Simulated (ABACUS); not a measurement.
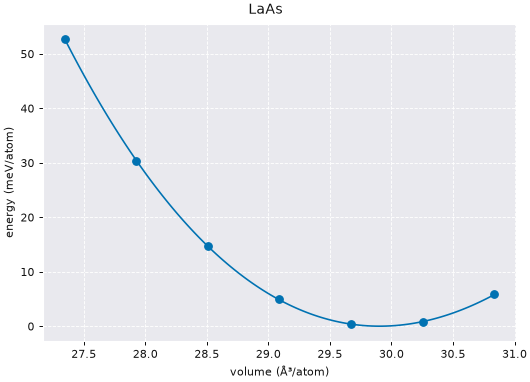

Plotted: energy against volume for LaAs, space group Fm-3m (No. 225).

The given structure:
```yaml
crystal:
  lattice:
    - [0.00000, 3.07550, 3.07550]
    - [3.07550, 0.00000, 3.07550]
    - [3.07550, 3.07550, 0.00000]
  atoms:
    - { symbol: La, position: [0.50000, 0.50000, 0.50000] }
    - { symbol: As, position: [0.00000, 0.00000, 0.00000] }
```

How it was computed, with ABACUS 3.10.1: DFT in plane waves or numerical atomic orbitals with pseudopotentials, no spin polarisation; energies at scaled volumes of the given cell, shape and fractions fixed, counted from the fit's minimum, third-order Birch-Murnaghan fit. Level: PBE.

k mesh 8×8×8; occupations Fermi–Dirac; smearing width 0.05 eV; potentials PseudoDojo NC SR 0.4.1 PBE standard; wave cutoff 1510 eV; density cutoff 6041 eV; program settings basis DZP.

This calculation gives: equilibrium volume 29.90 Å³/atom and bulk modulus 67.0 GPa.

Now La is replaced by Y on all its sites, which gives YAs in the same structure. The second calculation uses wave cutoff 1360.569 eV. Predict the effect.

The equilibrium volume falls from 29.90 to 24.77 Å³/atom (−17 %) and the bulk modulus rises from 67.0 to 77.4 GPa (+16 %).

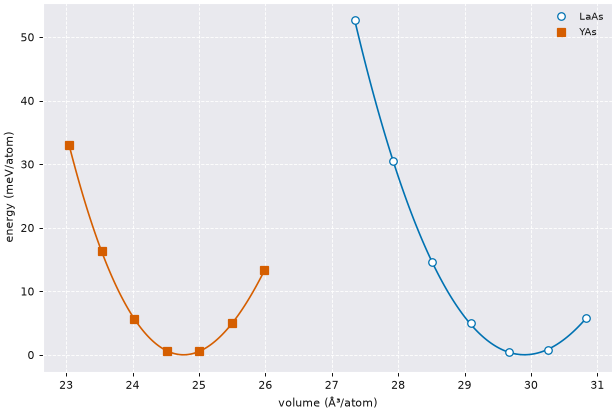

The two results together.

For both, limits of the calculation: home made orbitals.

V0 and the bulk modulus come from third-order Birch–Murnaghan fits.

Run times: 15 timed runs behind this (PBE equation of state; inputs of 2 atoms) took 6 to 46 s of wall time each (median 6.6 s), on 4 MPI ranks of AMD EPYC 7B13 (Zen 3). Launch command: `OMP_NUM_THREADS=1 mpirun -np 4 abacus > log`. The hosts were shared with other jobs.
